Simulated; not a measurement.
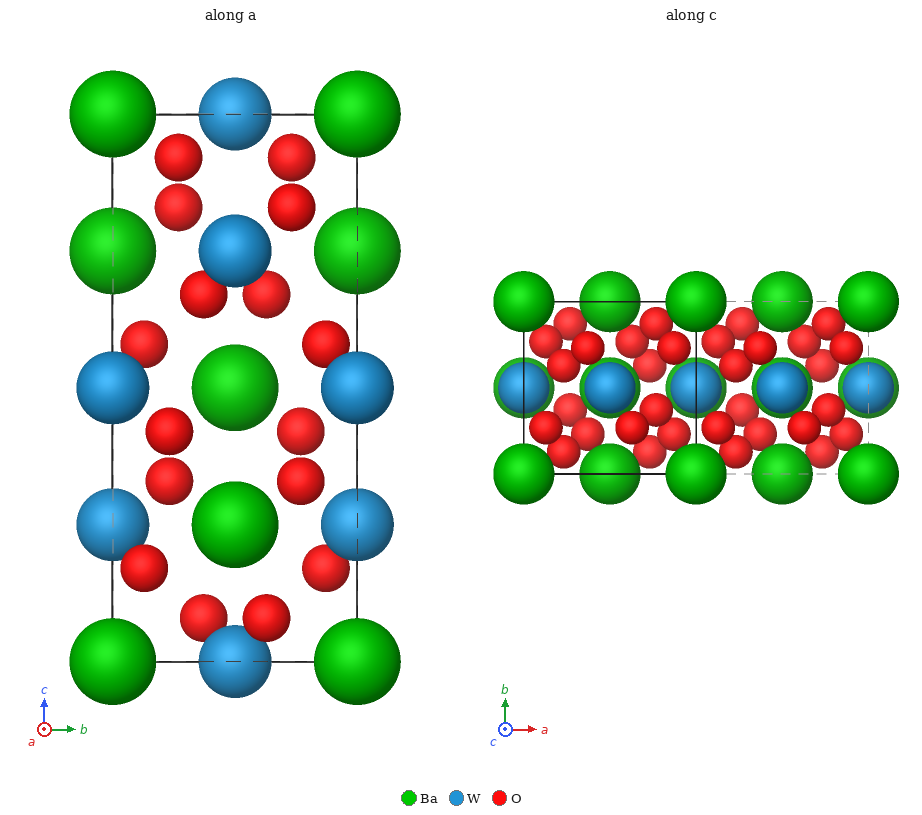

The crystal in a spheres-only representation, seen along the a axis and along the c axis. One conventional unit cell is drawn solid; the view covers 2×1×1 cells.

BaWO$_{4}$, space group I4_1/a (No. 88), a = 5.61 Å, b = 5.61 Å, c = 12.55 Å, α = 90.00°, β = 90.00°, γ = 90.00°.

Calculation details: DFT PBEsol, scalar-relativistic, plane waves, PAW; wavefunction cutoff 420 eV, k-points about 0.26 Å⁻¹ apart, no spin polarisation.

Question: Is it conducting or gapped at this level?

Answer: An insulator at this level, with a gap of 4.70 eV on the k-mesh (the true edges may lie between mesh points, so the gap can be somewhat smaller).

Question: What is the optical dielectric constant?

Answer: ε∞ averages 3.5.

The initial geometry was a structure listed in the Materials Project. Earlier steps of the study may have refined or changed the cell and positions. It was run through an electronic-structure code as a DFT input.

Cost: the PBEsol phonon run behind this took 20 min of wall time on 4 threads of Arm Neoverse V1, with a peak memory of 5.3 GiB. Launch command: `dft run input.yaml --threads 4 --pin off --max-ram 12288MiB --backend cpu --events-out ev --progress --plain --runs-dir out`. The host was shared, and the program was a development build.
